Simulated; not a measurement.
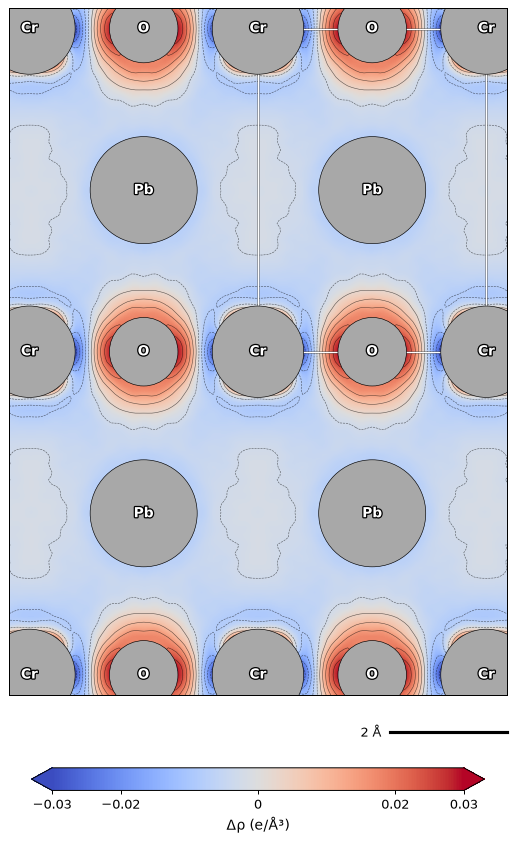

CrPbO3. Difference of the valence pseudo-densities of two functionals at the same geometry, on the (011̄) plane of the calculation cell: one of PBE and r2SCAN less the other.

Both computed with an electronic-structure code (plane waves, PAW), on the same k-point mesh. Grey discs cover the atomic cores.

```xyz
5
Lattice="3.9171 0.0000 0.0000 0.0000 3.9171 0.0000 0.0000 0.0000 3.9171" Properties=species:S:1:pos:R:3 pbc="T T T"
Cr    0.0000    0.0000    0.0000
Pb    1.9585    1.9585    1.9585
O     0.0000    0.0000    1.9585
O     0.0000    1.9585    0.0000
O     1.9585    0.0000    0.0000
```

Q: Which was subtracted from which, and what does the map show?

A: It is r2SCAN less PBE. Against PBE, r2SCAN gives less density around Cr (−0.008 e/Å³ on average at 1.0 Å from the nucleus), less density around Pb (−0.006 e/Å³ on average at 1.1 Å from the nucleus), more density around O (+0.015 e/Å³ on average at 0.7 Å from the nucleus), less density in the space between the atoms (−0.003 e/Å³ on average) and a change of −0.006 e/Å³ at the midpoint of Cr–O.

Wall time of the runs with 5 atoms in the input: PBE single point, 18 s; r2SCAN single point, 40 s. They ran on one thread of Arm Neoverse V2. This isn't a like-for-like benchmark. The hosts were shared with other jobs. The program was a development build.
